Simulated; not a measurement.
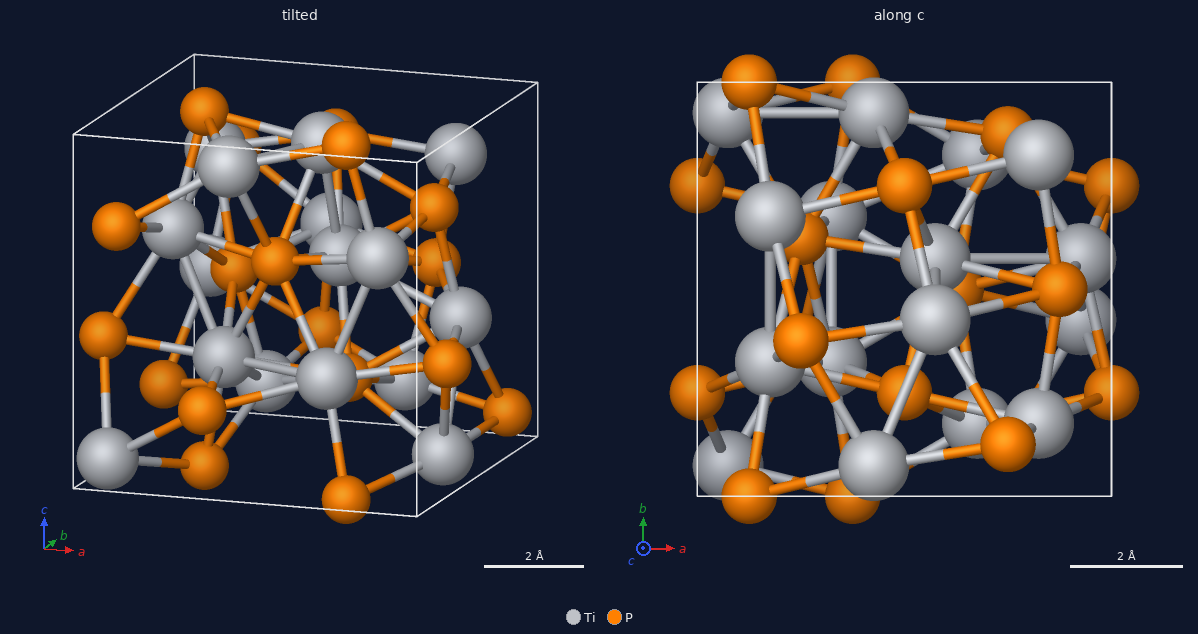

Ball-and-stick representation of a periodic structure, projected slightly off an axis and along the c axis. Atoms at the boundary of the conventional unit cell (the box) are drawn once for each face, edge or corner they touch.

> Read off the composition.

Ti$_{4}$P$_{3}$. The cell holds 16 Ti, 12 P, counting shared atoms by their share.

> Which of the Bravais lattices applies?

Body-centred cubic.

> How is Ti coordinated?

Each Ti has six P and three Ti (about 2.5 to 2.6 Å to P, 2.8 Å to Ti). Some metal-metal contacts may not be counted.

> Describe the bonded network.

The bonds build a three-dimensional framework.

Starting structure: a structure as deposited in the Crystallography Open Database. Earlier steps of the study may have refined or changed the cell and positions. An electronic-structure calculation with the program was run on it.

The PBE single point behind this (14 atoms in its input) took 12 s (wall time) on one thread of Arm Neoverse V1, with a peak memory of 0.45 GiB. The host was shared with other jobs. The program was a development build.
